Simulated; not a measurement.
MgPd3: geometry relaxation (part 1 of 2)

- system: MgPd3 (8 atoms in the cell)
- method: DFT PBE, scalar-relativistic, plane waves, PAW, no spin polarisation

The structure derives from a Materials Project entry. It belongs to a series of runs on one base structure; here: structure listed in a database for this formula (I4/mmm, No. 139). Figures and captions count atoms from 1; the log counts them from 0 in places.

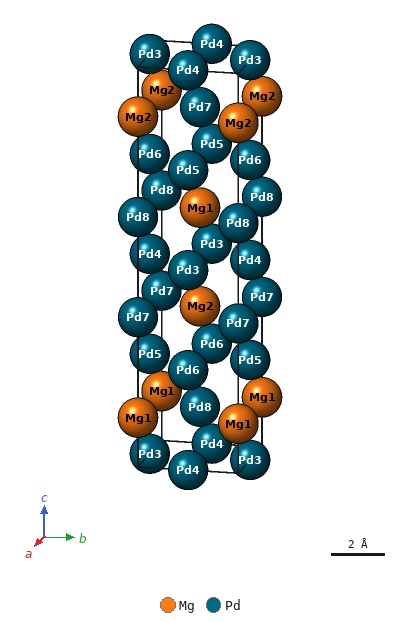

*The input geometry (spheres-only view of the cell 2 times as large as that of the calculation, set on its symmetry axes, seen slightly off an axis; atoms are numbered from 1 in the order of the input).*

**Input**
```yaml
crystal:
  lattice:
    - [-1.9653027398, 1.9653027398, 7.8962177233]
    - [1.9653027398, -1.9653027398, 7.8962177233]
    - [1.9653027398, 1.9653027398, -7.8962177233]
  atoms:
    - { symbol: Mg, position: [0.12357103, 0.12357103, 0.0] }
    - { symbol: Mg, position: [0.87642897, 0.87642897, 0.0] }
    - { symbol: Pd, position: [0.0, 0.5, 0.5] }
    - { symbol: Pd, position: [0.5, 0.0, 0.5] }
    - { symbol: Pd, position: [0.25, 0.75, 0.5] }
    - { symbol: Pd, position: [0.75, 0.25, 0.5] }
    - { symbol: Pd, position: [0.37466926, 0.37466926, 0.0] }
    - { symbol: Pd, position: [0.62533074, 0.62533074, 0.0] }
basis:
  ecutwfc: 420
kpoints:
  mp_grid: { grid: [14, 14, 14] }
hamiltonian:
  xc: pbe
scf:
  occupations: { method: gaussian, width: 0.1 }
output:
  forces: true
  stress: true
  eigenvalues: true
relax:
  adjacent_minimum: "off"
  f_tol: 0.01
  max_steps: 80
  cell: { stress_tol: 0.05 }
```

Hardware: 4 threads of Arm Neoverse N1, 54 GiB of memory available, shared host.

Launch command:
```bash
dft run input.yaml --threads 4 --pin off --max-ram 10240MiB --backend cpu --events-out ev --progress --plain --runs-dir out
```

**Log**
```
basis.fft_grid_basis auto: the FFT boxes are laid along the combinations [[1, 0, 1], [0, 1, 1], [0, 0, 1]] of the cell's own vectors, 3.931, 3.931 and 8.371 Å long. The dense box has 27×27×60 points. Along the cell's own vectors, as sized, it would have 60×60×60, 4.94 times as many. Of the 16 symmetry operations that the crystal satisfies within crystal.symmetry.tolerance (time reversal apart; of a slab, those that keep its plane) the dense box along the cell's own vectors carries 16, and the one as laid loses 12 of those. basis.fft_grid_basis: typed keeps the cell's own vectors: state it where this run's energies or levels are differenced outside the engine with another run's, or held beside a run that keeps those vectors.
Engine: dft, aarch64-unknown-linux-gnu
Pseudopotentials: kind: paw
Pseudopotential: Mg, paw, valence charge 10, recommended cutoff 420 eV (normal), Mg.paw
Pseudopotential: Pd, paw, valence charge 18, recommended cutoff 420 eV (normal), Pd.paw
Functional definition: PBE
  parameter kappa = 0.804
  parameter beta = 0.06672455060314922
  exchange = pbe_x(kappa = kappa, mu = beta*pi^2/3)
  correlation = pbe_c(beta = beta)
Crystal: 8 atoms, lattice volume = 121.994 Å³
Basis set: ecut = 420 eV, 2415 PW (Γ), FFT grids on a1+a3, a2+a3, a3, exchange–correlation on 54×54×120 points (8 copies of the dense FFT grid, shifted against one another)
Bands: 77, of which v1, the nominal top of the filled ones, is band 64 counted from 1 (63 counted from 0)
Symmetry: 16 space group operations
Space group: I4/mmm (ITA 139), of the structure as read, at distance tolerance 5.0e-5 Å
k-points: 244 of 2744
Non-local potential: Mg, projectors of the file, l = 0: 3, l = 1: 2, l = 2: 1
Non-local potential: Pd, projectors of the file, l = 0: 2, l = 1: 2, l = 2: 2, l = 3: 1
PAW form: soft (Blöchl's): semilocal exchange-correlation on the pseudo side does not see the compensation charge
PAW one-centre angular grid: Mg, 110 points (default); XC on 64 Gauss nodes
PAW one-centre angular grid: Pd, 590 points (default); XC on 64 Gauss nodes
Initial density: superposition of atomic densities (neutral atoms: chi_scale 0, normalization atom), corrected by the library's trained network
Initial wavefunctions: pseudopotential atomic-orbital guess
Functional: x = pbe(κ = 0.804, μ = 0.2195149727645171), c = pbe(β = 0.06672455060314922)
SCF iter   1: F=—  HF=-45688.551915 eV  |F-HF|=—  |Δ(HF+E_count)|=         —  Δρ=7.05e-3  dr2=1.35e-1  ethr=1.77e-3  ⟨swp⟩=5.1  Hψ=66669  notcnv=0  defer=513
preconditioner: auto → Kerker (q_TF=auto, 2.750 Å⁻¹)  [metal: Δε(μ)=0.002 eV  Ē_g=8.127 eV  σ=0.100 eV  W_gap=0.01  n_scr=42 (ndim 8)  ℏωp=26.9 eV  f_vac=0.000  D(μ)=8.01/eV (n_scr^D=80)]
SCF iter   2: F=—  HF=-45688.546675 eV  |F-HF|=—  |Δ(HF+E_count)|=   5.24e-3  Δρ=3.11e-3  dr2=4.15e-2  ethr=1.06e-4  ⟨swp⟩=1.0  Hψ=21716  notcnv=0  defer=641
SCF iter   3: F=—  HF=-45688.544330 eV  |F-HF|=—  |Δ(HF+E_count)|=   2.34e-3  Δρ=7.59e-4  dr2=5.31e-3  ethr=3.24e-5  ⟨swp⟩=1.0  Hψ=17147  notcnv=0  defer=641
SCF iter   4: F=—  HF=-45688.543829 eV  |F-HF|=—  |Δ(HF+E_count)|=   5.01e-4  Δρ=2.75e-4  dr2=1.75e-4  ethr=4.15e-6  ⟨swp⟩=1.0  Hψ=17159  notcnv=0  defer=641
SCF iter   5: F=—  HF=-45688.543797 eV  |F-HF|=—  |Δ(HF+E_count)|=   3.14e-5  Δρ=6.06e-5  dr2=7.37e-6  ethr=1.37e-7  ⟨swp⟩=2.0  Hψ=23224  notcnv=0  defer=641
SCF iter   6: F=—  HF=-45688.543820 eV  |F-HF|=—  |Δ(HF+E_count)|=   2.23e-5  Δρ=1.97e-5  dr2=6.77e-7  ethr=5.76e-9  ⟨swp⟩=2.2  Hψ=25647  notcnv=0  defer=641
SCF iter   7: F=-45688.543819 eV  HF=-45688.543819 eV  |F-HF|=7.05e-8  |Δ(HF+E_count)|=   1.31e-7  Δρ=7.77e-6  dr2=9.61e-8  ethr=7.81e-11  ⟨swp⟩=9.0  Hψ=83189  notcnv=0
SCF 1 converged in 7 iterations: F = -45688.543819 eV  dr2 = 9.61e-8
  greatest PAW one-centre occupation: 1.000 electrons in one spin orbital (limit 2), on the Mg atom at site 1 (counted from 0), in its partial waves of l = 0
relax step   1: F+E_penalty+E_count = -45688.54381941 eV  Δ(F+E_penalty+E_count) = +0.000e0 eV  max|allowed force component| = 3.108e-2 eV/Å  Δτ_max = 0.0000 Å  P = +3.487 GPa  Ω = 121.994 Å³  (7 SCF iters, dr2 threshold 1.00e-7 eV, accepted)
Crystal: 8 atoms, lattice volume = 126.993 Å³
Basis set: ecut = 420 eV, 2487 PW (Γ), FFT grids on a1+a3, a2+a3, a3, exchange–correlation on 54×54×120 points (8 copies of the dense FFT grid, shifted against one another)
Initial density: handed on by an earlier stage of this run
Initial wavefunctions: those handed on with the density
iter 1 solved again at ethr=7.96e-5 eV; its pass at ethr=3.10e-3 eV (dr2=1.02e-1 eV) is discarded
SCF iter   1: F=—  HF=-45688.588923 eV  |F-HF|=—  |Δ(HF+E_count)|=         —  Δρ=7.14e-3  dr2=1.03e-1  ethr=7.96e-5  ⟨swp⟩=2.0  Hψ=79609  notcnv=0
preconditioner: auto → Kerker (q_TF=auto, 2.732 Å⁻¹)  [metal: Δε(μ)=0.001 eV  Ē_g=7.873 eV  σ=0.100 eV  W_gap=0.00  n_scr=50 (ndim 8)  ℏωp=26.4 eV  f_vac=0.000  D(μ)=8.39/eV (n_scr^D=80)]
SCF iter   2: F=—  HF=-45688.573108 eV  |F-HF|=—  |Δ(HF+E_count)|=   1.58e-2  Δρ=3.66e-3  dr2=3.20e-2  ethr=7.96e-5  ⟨swp⟩=1.0  Hψ=18788  notcnv=0
SCF iter   3: F=—  HF=-45688.565777 eV  |F-HF|=—  |Δ(HF+E_count)|=   7.33e-3  Δρ=9.69e-4  dr2=3.26e-3  ethr=2.50e-5  ⟨swp⟩=1.4  Hψ=19120  notcnv=0
SCF iter   4: F=—  HF=-45688.564787 eV  |F-HF|=—  |Δ(HF+E_count)|=   9.90e-4  Δρ=3.49e-4  dr2=2.27e-4  ethr=2.55e-6  ⟨swp⟩=2.0  Hψ=25416  notcnv=0
SCF iter   5: F=—  HF=-45688.564714 eV  |F-HF|=—  |Δ(HF+E_count)|=   7.32e-5  Δρ=7.88e-5  dr2=7.14e-6  ethr=1.78e-7  ⟨swp⟩=2.0  Hψ=26498  notcnv=0
SCF iter   6: F=-45688.564714 eV  HF=-45688.564714 eV  |F-HF|=9.05e-8  |Δ(HF+E_count)|=   4.05e-7  Δρ=1.89e-5  dr2=4.25e-7  ethr=6.25e-10  ⟨swp⟩=6.5  Hψ=77705  notcnv=0
SCF 2 converged in 6 iterations: F = -45688.564714 eV  dr2 = 4.25e-7
relax step   2: F+E_penalty+E_count = -45688.56471415 eV  Δ(F+E_penalty+E_count) = -2.089e-2 eV  max|allowed force component| = 1.414e-2 eV/Å  Δτ_max = 0.0049 Å  P = -1.843 GPa  Ω = 126.993 Å³  energy of the carried Pulay correction = -1.550e-3 eV  (6 SCF iters, dr2 threshold 8.00e-7 eV, accepted)
Crystal: 8 atoms, lattice volume = 125.219 Å³
Basis set: ecut = 420 eV, 2439 PW (Γ), FFT grids on a1+a3, a2+a3, a3, exchange–correlation on 54×54×120 points (8 copies of the dense FFT grid, shifted against one another)
iter 1 solved again at ethr=1.06e-5 eV; its pass at ethr=3.10e-3 eV (dr2=1.35e-2 eV) is discarded
SCF iter   1: F=—  HF=-45688.579146 eV  |F-HF|=—  |Δ(HF+E_count)|=         —  Δρ=2.55e-3  dr2=1.28e-2  ethr=1.06e-5  ⟨swp⟩=1.0  Hψ=73638  notcnv=0
preconditioner: auto → Kerker (q_TF=auto, 2.738 Å⁻¹)  [metal: Δε(μ)=0.000 eV  Ē_g=7.900 eV  σ=0.100 eV  W_gap=0.00  n_scr=42 (ndim 8)  ℏωp=26.5 eV  f_vac=0.000  D(μ)=8.81/eV (n_scr^D=104)]
SCF iter   2: F=—  HF=-45688.577192 eV  |F-HF|=—  |Δ(HF+E_count)|=   1.95e-3  Δρ=1.29e-3  dr2=3.90e-3  ethr=1.00e-5  ⟨swp⟩=1.0  Hψ=18788  notcnv=0
SCF iter   3: F=—  HF=-45688.576317 eV  |F-HF|=—  |Δ(HF+E_count)|=   8.75e-4  Δρ=3.46e-4  dr2=4.05e-4  ethr=3.05e-6  ⟨swp⟩=1.2  Hψ=18984  notcnv=0
SCF iter   4: F=—  HF=-45688.576209 eV  |F-HF|=—  |Δ(HF+E_count)|=   1.07e-4  Δρ=1.23e-4  dr2=2.71e-5  ethr=3.16e-7  ⟨swp⟩=2.0  Hψ=25287  notcnv=0
SCF iter   5: F=—  HF=-45688.576200 eV  |F-HF|=—  |Δ(HF+E_count)|=   9.23e-6  Δρ=2.75e-5  dr2=8.12e-7  ethr=2.12e-8  ⟨swp⟩=2.0  Hψ=26095  notcnv=0
SCF iter   6: F=-45688.576200 eV  HF=-45688.576200 eV  |F-HF|=1.50e-8  |Δ(HF+E_count)|=   5.21e-8  Δρ=6.48e-6  dr2=5.41e-8  ethr=6.25e-10  ⟨swp⟩=5.4  Hψ=71221  notcnv=0
SCF 3 converged in 6 iterations: F = -45688.576200 eV  dr2 = 5.41e-8
relax step   3: F+E_penalty+E_count = -45688.57620008 eV  Δ(F+E_penalty+E_count) = -1.149e-2 eV  max|allowed force component| = 3.597e-3 eV/Å  Δτ_max = 0.0015 Å  P = -0.099 GPa  Ω = 125.219 Å³  energy of the carried Pulay correction = -1.007e-3 eV  (6 SCF iters, dr2 threshold 8.00e-7 eV, accepted)
Crystal: 8 atoms, lattice volume = 125.124 Å³
iter 1 solved again at ethr=1.22e-7 eV; its pass at ethr=3.10e-3 eV (dr2=1.56e-4 eV) is discarded
SCF iter   1: F=—  HF=-45688.576287 eV  |F-HF|=—  |Δ(HF+E_count)|=         —  Δρ=2.13e-4  dr2=1.60e-4  ethr=1.22e-7  ⟨swp⟩=2.4  Hψ=66710  notcnv=0
preconditioner: auto → Kerker (q_TF=auto, 2.739 Å⁻¹)  [metal: Δε(μ)=0.001 eV  Ē_g=7.923 eV  σ=0.100 eV  W_gap=0.01  n_scr=42 (ndim 8)  ℏωp=26.6 eV  f_vac=0.000  D(μ)=8.71/eV (n_scr^D=88)]
SCF iter   2: F=—  HF=-45688.576281 eV  |F-HF|=—  |Δ(HF+E_count)|=   6.56e-6  Δρ=1.06e-4  dr2=5.90e-5  ethr=1.22e-7  ⟨swp⟩=1.0  Hψ=18788  notcnv=0
SCF iter   3: F=—  HF=-45688.576291 eV  |F-HF|=—  |Δ(HF+E_count)|=   9.90e-6  Δρ=3.12e-5  dr2=7.03e-6  ethr=4.61e-8  ⟨swp⟩=1.0  Hψ=18788  notcnv=0
SCF iter   4: F=—  HF=-45688.576281 eV  |F-HF|=—  |Δ(HF+E_count)|=   9.42e-6  Δρ=1.26e-5  dr2=2.96e-7  ethr=5.49e-9  ⟨swp⟩=1.0  Hψ=18789  notcnv=0
iter 5 did not close the SCF: its close was put off for the readings that it lacked (scf_convergence_deferred on its scf_iter line)
SCF iter   5: F=-45688.576281 eV  HF=-45688.576281 eV  |F-HF|=1.43e-8  |Δ(HF+E_count)|=   6.77e-8  Δρ=3.59e-6  dr2=2.27e-8  ethr=2.32e-10  ⟨swp⟩=2.0  Hψ=25883  notcnv=0
SCF iter   6: F=-45688.576281 eV  HF=-45688.576281 eV  |F-HF|=8.15e-10  |Δ(HF+E_count)|=   2.68e-9  Δρ=8.30e-7  dr2=1.20e-9  ethr=1.78e-11  ⟨swp⟩=1.6  Hψ=54758  notcnv=0
SCF 4 converged in 6 iterations: F = -45688.576281 eV  dr2 = 1.20e-9
relax step   4: F+E_penalty+E_count = -45688.57628109 eV  Δ(F+E_penalty+E_count) = -8.101e-5 eV  max|allowed force component| = 6.364e-4 eV/Å  Δτ_max = 0.0009 Å  P = -0.001 GPa  Ω = 125.124 Å³  energy of the carried Pulay correction = -9.775e-4 eV  (6 SCF iters, dr2 threshold 5.36e-8 eV, accepted)
Initial wavefunctions: pseudopotential atomic-orbital guess (no wavefunctions were taken with the density)
iter 1 solved again at ethr=1.32e-8 eV; its pass at ethr=3.10e-3 eV (dr2=1.68e-5 eV) is discarded
SCF iter   1: F=—  HF=-45688.577031 eV  |F-HF|=—  |Δ(HF+E_count)|=         —  Δρ=1.62e-4  dr2=1.18e-6  ethr=1.32e-8  ⟨swp⟩=3.4  Hψ=117012  notcnv=0
preconditioner: auto → Kerker (q_TF=auto, 2.739 Å⁻¹)  [metal: Δε(μ)=0.002 eV  Ē_g=7.925 eV  σ=0.100 eV  W_gap=0.01  n_scr=42 (ndim 8)  ℏωp=26.6 eV  f_vac=0.000  D(μ)=8.69/eV (n_scr^D=88)]
SCF iter   2: F=—  HF=-45688.577127 eV  |F-HF|=—  |Δ(HF+E_count)|=   9.57e-5  Δρ=8.22e-5  dr2=2.90e-7  ethr=9.21e-10  ⟨swp⟩=2.6  Hψ=33053  notcnv=0
SCF iter   3: F=—  HF=-45688.577156 eV  |F-HF|=—  |Δ(HF+E_count)|=   2.93e-5  Δρ=8.21e-6  dr2=4.90e-9  ethr=2.26e-10  ⟨swp⟩=2.6  Hψ=31108  notcnv=0
SCF iter   4: F=—  HF=-45688.577156 eV  |F-HF|=—  |Δ(HF+E_count)|=   2.69e-7  Δρ=5.51e-7  dr2=2.61e-10  ethr=3.83e-12  ⟨swp⟩=2.2  Hψ=29905  notcnv=0
iter 5 did not close the SCF: its close was put off for the readings that it lacked (scf_convergence_deferred on its scf_iter line)
SCF iter   5: F=-45688.577156 eV  HF=-45688.577156 eV  |F-HF|=2.91e-11  |Δ(HF+E_count)|=  1.02e-10  Δρ=1.65e-7  dr2=6.61e-11  ethr=1.00e-12  ⟨swp⟩=1.0  Hψ=18788  notcnv=0
iter 6 did not close the SCF: its close was put off for the readings that it lacked (scf_convergence_deferred on its scf_iter line)
SCF iter   6: F=-45688.577156 eV  HF=-45688.577156 eV  |F-HF|=2.18e-11  |Δ(HF+E_count)|=  7.28e-12  Δρ=6.89e-8  dr2=1.49e-11  ethr=1.00e-12  ⟨swp⟩=1.0  Hψ=18788  notcnv=0
iter 7 did not close the SCF: its close was put off for the readings that it lacked (scf_convergence_deferred on its scf_iter line)
SCF iter   7: F=-45688.577156 eV  HF=-45688.577156 eV  |F-HF|=0.00e0  |Δ(HF+E_count)|=  7.28e-12  Δρ=1.66e-8  dr2=4.14e-13  ethr=1.00e-12  ⟨swp⟩=1.0  Hψ=18788  notcnv=0
iter 8 did not close the SCF: its close was put off for the readings that it lacked (scf_convergence_deferred on its scf_iter line)
SCF iter   8: F=-45688.577156 eV  HF=-45688.577156 eV  |F-HF|=0.00e0  |Δ(HF+E_count)|=    0.00e0  Δρ=4.19e-9  dr2=2.55e-14  ethr=1.00e-12  ⟨swp⟩=1.0  Hψ=18788  notcnv=0
SCF iter   9: F=-45688.577156 eV  HF=-45688.577156 eV  |F-HF|=0.00e0  |Δ(HF+E_count)|=    0.00e0  Δρ=1.04e-9  dr2=2.30e-15  ethr=1.00e-12  ⟨swp⟩=1.0  Hψ=38738  notcnv=0
SCF 5 converged in 9 iterations: F = -45688.577156 eV  dr2 = 2.30e-15
relax step   5: F+E_penalty+E_count = -45688.57715639 eV  Δ(F+E_penalty+E_count) = -8.753e-4 eV  max|allowed force component| = 6.241e-4 eV/Å  Δτ_max = 0.0000 Å  P = -0.013 GPa  Ω = 125.124 Å³  stress off target by 4.62e-2 GPa  SCF on the basis re-selected at this cell (its energy is not comparable with the rows above)  (9 SCF iters)
```

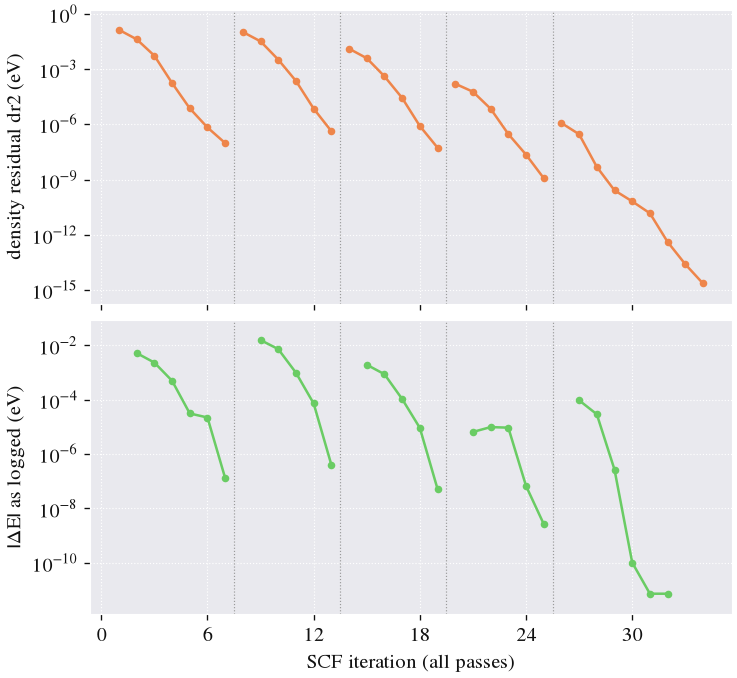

*Convergence of the self-consistent field: density residual dr2 and size of the energy change against the SCF iteration. The dotted lines part the SCF passes of the relaxation: geometry steps, rejected trials and re-solves on a re-selected basis.*

The 5 passes take 6 to 9 iterations each, 34 in all.

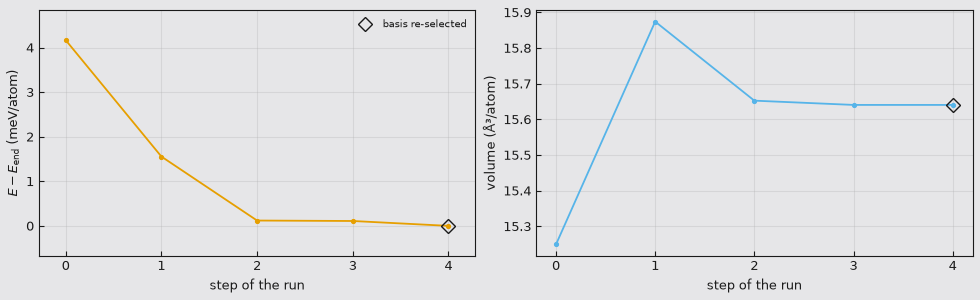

*Progress of the relaxation, step by step (the first geometry is step 0 here and step 1 in the log).*

The PBE cell relaxation behind this (8 atoms in its input) took 5.8 min of wall time on 4 threads of Arm Neoverse N1. The machine was shared, and the program was a development build.
